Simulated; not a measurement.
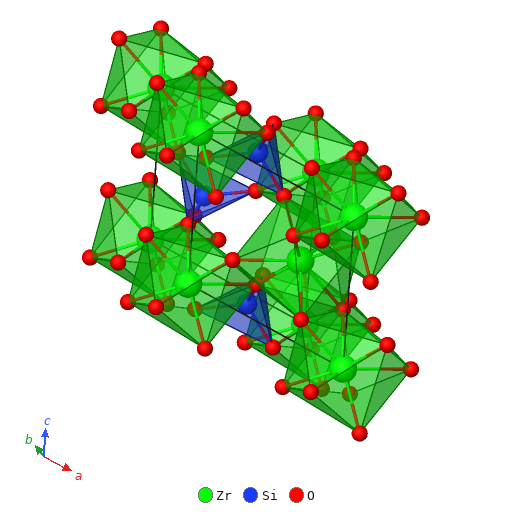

System: Bi on Zr in ZrSiO₄. The picture shows the cell.

Starting cell:
```xyz
12
Lattice="-3.3081 3.3081 2.9885 3.3081 -3.3081 2.9885 3.3081 3.3081 -2.9885" Properties=species:S:1:pos:R:3 pbc="T T T"
Zr    0.0000    0.0000    0.0000
Zr    0.0000    3.3081    1.4943
Si    0.0000    0.0000    2.9885
Si    3.3081    0.0000    1.4943
O     3.3081    2.0881   -1.0818
O     4.5278    0.0003    0.4121
O     2.0881    0.0000    0.4124
O     0.0003    1.2197    1.9064
O     2.0884    3.3078    1.0821
O     3.3081    1.2200    2.5761
O     3.3078   -1.2197    2.5764
O     1.2200    0.0000    4.0703
```

How it was computed, with an electronic-structure code: plane-wave DFT with PAW datasets, no spin-orbit coupling: charge states of a defect in a supercell, each relaxed, energies with the Fermi level at the host's valence band top, point-charge and alignment terms added, levels over that top; states with a carrier in a band of the host get no energy and no level, and a charge is named only where none of them lies lower; host gap over the whole zone. Level: PBEsol.

host atoms in supercell 36; wave cutoff 420 eV; k mesh 2×2×2; k shift (0, 0, 0) (mesh steps); xc grid 2; gaussian smearing 0.02 eV; start displacement 0 Å; electrons started on no chosen atoms; host gap 4.696 eV.

Predict the formation energy of each charge state against the Fermi level.

The stable charge changes at 1.89 eV (0/−1) above the valence band top. Of the charges run, the lowest is 0 at the valence band top, −1 at mid-gap and −1 at the conduction band bottom, 4.70 eV higher. With the Fermi level at mid-gap the formation energy is 8.0 eV against the elements' standard states.

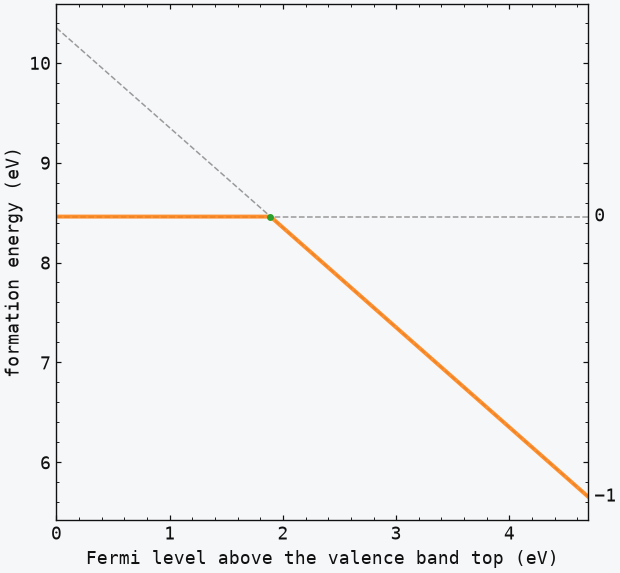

The thick line follows the lowest charge state; the axis spans the host's computed gap.

Note: fractional moment from partly filled bands; no random start, atoms held to the supercell's symmetry; small supercell.

Wall times with 36 atoms in the input: PBEsol single point, 3 s; PBEsol relaxation (2 runs), 16 to 36 s each. They ran on 8 threads of Arm Neoverse V2. Launch command: `dft run input.yaml --threads 8 --pin off --max-ram 16384MiB --backend cpu --events-out ev --progress --plain --runs-dir out`. Each time covers all that its run computed. The machines were shared, and the program was a development build.
